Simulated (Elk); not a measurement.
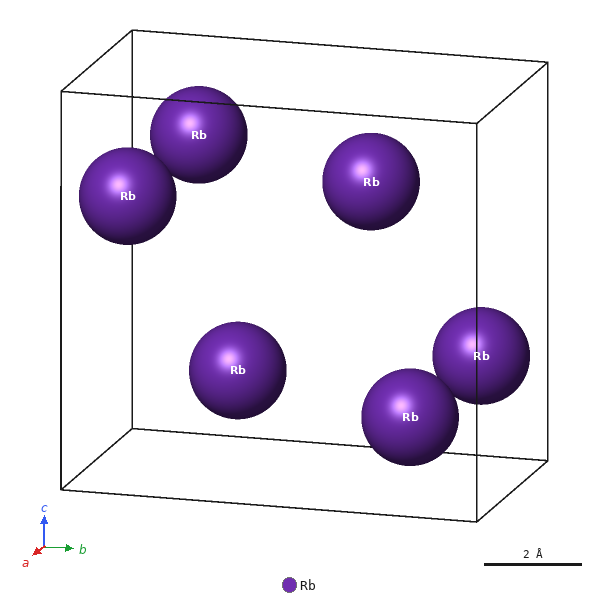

View slightly off an axis, drawn as a spheres-only model. The parallelepiped is the conventional unit cell.

Cell parameters: a = 5.13 Å, b = 8.98 Å, c = 8.53 Å, α = 90.00°, β = 90.00°, γ = 90.00°.

Q: What is the number of atoms per cell?

A: 4 (rubidium), counting shared atoms by their share.

Q: What are the crystal system and the lattice centring?

A: Base-centred orthorhombic.

Q: Which space group does it belong to?

A: Cmcm (No. 63), with Rb on 4c.

The cell started as a structure listed in the Materials Project. The cell was then strained or its atoms displaced on purpose. It was run through Elk as a DFT input.

The Elk run behind this (2 atoms in its input) took 4.8 min of wall time on one thread (processor not recorded).
